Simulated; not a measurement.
Read the following structure.

```
Ba Co S
1.0
     4.63676    0.00000    0.00000
     0.00000    4.63676    0.00000
     0.00000    0.00000    9.07660
Ba Co S
2 2 4
Direct
  0.50000 0.00000 0.69750
  0.00000 0.50000 0.30250
  0.50000 0.00000 0.09330
  0.00000 0.50000 0.90670
  0.50000 0.00000 0.34880
  0.00000 0.50000 0.65120
  0.00000 0.00000 0.00000
  0.50000 0.50000 0.00000
```

### Summarise the structure in words.

The material is BaCoS2. Space group P4/nmm (No. 129), lattice primitive tetragonal. The cell comprises 2 formula units: 2 Ba, 2 Co, 4 S. Co is linked to five S at 2.32 to 2.47 Å. S takes two kinds of site: 2c with five Ba and one Co in a distorted octahedral arrangement (3.17 to 3.31 Å to Ba, 2.32 Å to Co); 2a with four Ba and four Co (3.59 Å to Ba, 2.47 Å to Co). With all bonds counted the structure is a three-dimensional framework. Leaving out the bonds to Ba, what remains is CoS2 layers parallel to (001).

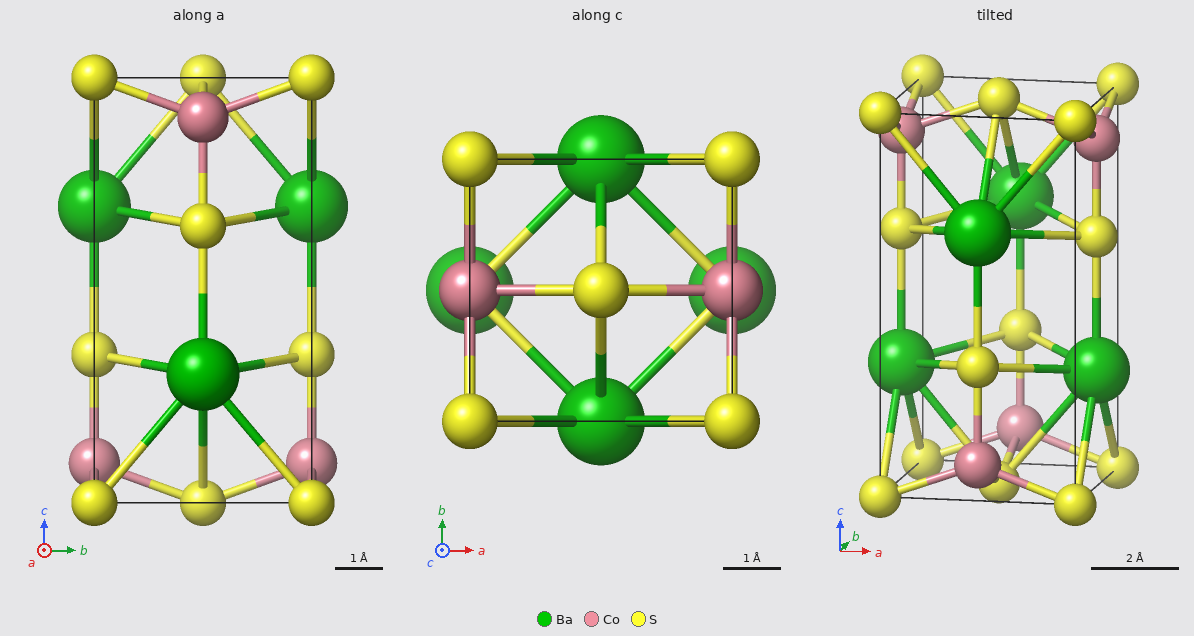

The crystal in a ball-and-stick representation, seen along the a axis, along the c axis and slightly off an axis. The conventional unit cell is drawn as a box. Colours: barium green, cobalt pink, sulfur yellow.

Where the cell comes from: a structure as deposited in the Crystallography Open Database, scaled to 104.6 % of the listed volume. No relaxation was applied. It was run through an electronic-structure code as a DFT input.

Time and hardware: the run behind this (8 atoms in its input) took 7.4 min on one thread of Intel Xeon Platinum 8375C (Ice Lake). The command was `dft run input.yaml --threads 1 --pin off --max-ram 2560MiB --backend cpu --events-out ev --progress --plain --runs-dir out`. The host was shared with other jobs. The program was a development build.
